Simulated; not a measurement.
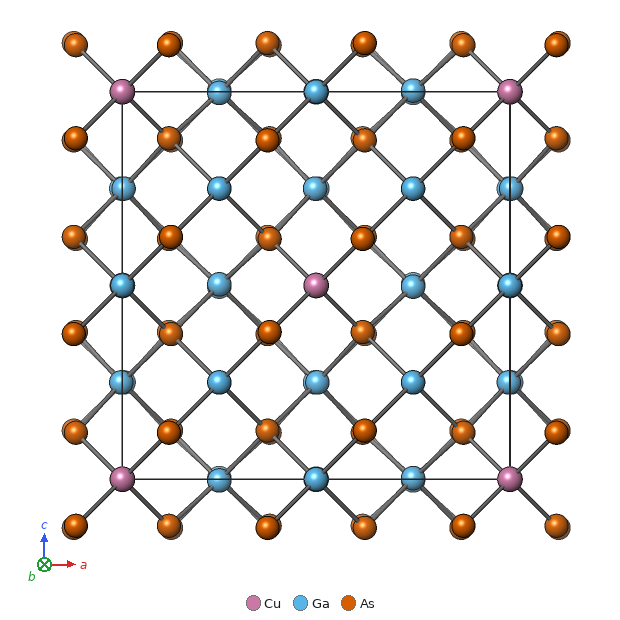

Shown here is a ball-and-stick view of the crystal, taken along the b axis. The edges of the conventional unit cell are marked. Some atoms of the next cells are drawn as well.

Lattice: a = 11.21 Å, b = 11.21 Å, c = 11.21 Å, α = 90.00°, β = 90.00°, γ = 90.00°.

Sticks mark As–Cu up to 2.94 Å, As–Ga up to 3.08 Å (cut-off distances).

The composition is Ga₇CuAs₈.

Identify the Bravais lattice.

Answer. Face-centred cubic.

What are the neighbours of Cu?

Answer. Each Cu has four As in a tetrahedral arrangement at about 2.3 Å.

How many neighbours does Ga have, and of what kind?

Answer. Each Ga has four As in a tetrahedral arrangement at about 2.4 Å.

What kind of network do the bonds form?

Answer. The bonds build a three-dimensional framework.

The cell started as a structure listed in the Materials Project, repeated into a supercell with a point defect put in. The atoms were relaxed in a fixed cell with the program, DFT LDA, scalar-relativistic, plane waves, PAW.

Cost: the LDA relaxation behind this (16 atoms in its input) needed 3.2 min of wall time on 4 threads of Intel Xeon Platinum 8259CL (Skylake/Cascade Lake), with a peak memory of 1.9 GiB. The host was shared, and the program was a development build.
